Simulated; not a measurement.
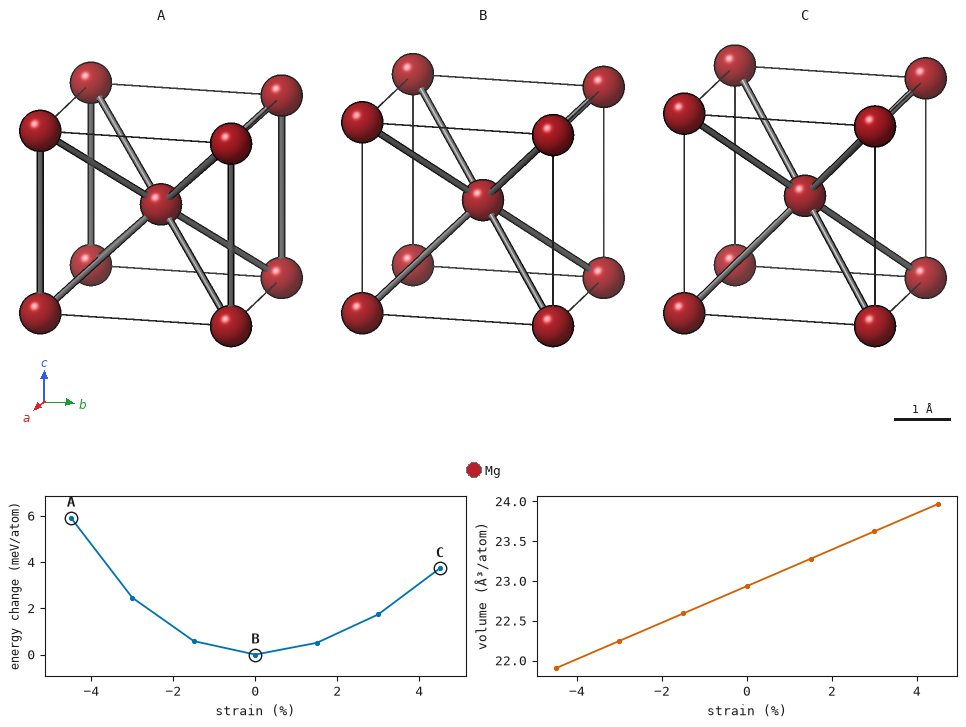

Members of a series of calculations on crystalline Mg (set up in Im-3m), marked on the first curve. A ball-and-stick model of the cell of the calculation, seen slightly off an axis.

All numbers below come from an electronic-structure code, DFT PBE, scalar-relativistic, plane waves, PAW. Settings: plane-wave cutoff 420 eV; k-point mesh 14 × 14 × 14; occupations gaussian; smearing width 0.1 eV; no spin polarisation.

Q: Describe the series.

A: Strain along c alone, the other axes held, atoms relaxed. A (strain −4.5 %): energy change 5.9 meV/atom, volume 21.90 Å³ per atom. B (strain 0.0 %): energy change 0.0 meV/atom, volume 22.94 Å³ per atom. C (strain 4.5 %): energy change 3.7 meV/atom, volume 23.97 Å³ per atom. The rest compares A with C. The drawn cell changes as follows: a = b unchanged at 3.580 Å, c 3.419 → 3.741 Å (+9.4 %); the volume changes by +9.4 %. Near-neighbour distances before and after: Mg–Mg 3.419 → 3.741 Å, Mg–Mg 3.054 → 3.147 Å.

Run times: 7 of the runs behind this (PBE single point; inputs of 2 atoms) needed 6.9 to 16 s of wall time each (median 12 s), on one thread of Arm Neoverse N1. The hosts were shared with other jobs. The program was a development build.
